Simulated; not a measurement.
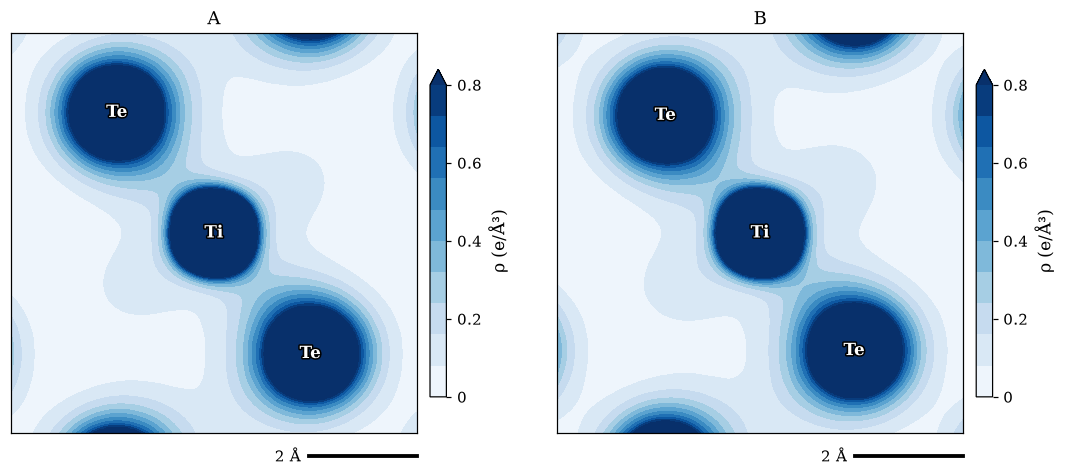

TiTe2. The valence pseudo-density of two cells that differ in size, on the (110) plane of each (indices in the axes of the calculation cell), at one length scale and on one colour scale: A has 29.5 Å³ an atom and B 27.4.

Space group P-3m1; computed without spin polarisation.

All numbers below come from DFT PBE, scalar-relativistic, plane waves, PAW.

In a PAW calculation such maps are meaningful between the atoms, not at the nuclei.

The larger cell:

```yaml
crystal:
  lattice:
    - [3.87143, 0.00000, 0.00000]
    - [-1.93571, 3.35275, 0.00000]
    - [0.00000, 0.00000, 6.82290]
  atoms:
    - { symbol: Ti, position: [0.00000, 0.00000, 0.00000] }
    - { symbol: Te, position: [0.66667, 0.33333, 0.26280] }
    - { symbol: Te, position: [0.33333, 0.66667, 0.73720] }
```

The smaller cell: a = 3.777 Å, b = 3.777 Å, c = 6.660 Å, α = 90.00°, β = 90.00°, γ = 120.00°.

**What changes from the larger cell to the smaller?**

From the larger cell to the smaller, the shortest Ti–Te contact goes from 2.87 to 2.80 Å, and the density at its midpoint from 0.32 to 0.35 e/Å³; the pressure goes from −4.4 to −0.7 GPa.

Of two timed runs behind this (PBE single point; inputs of 3 atoms), the shorter needed 15 s of wall time and the longer 17 s, on one thread of virtual AMD Turin (Zen 5). Launch command: `dft run input.yaml --threads 1 --pin off --max-ram 2560MiB --backend cpu --events-out ev --progress --plain --runs-dir out`. The hosts were shared, and the program was a development build.
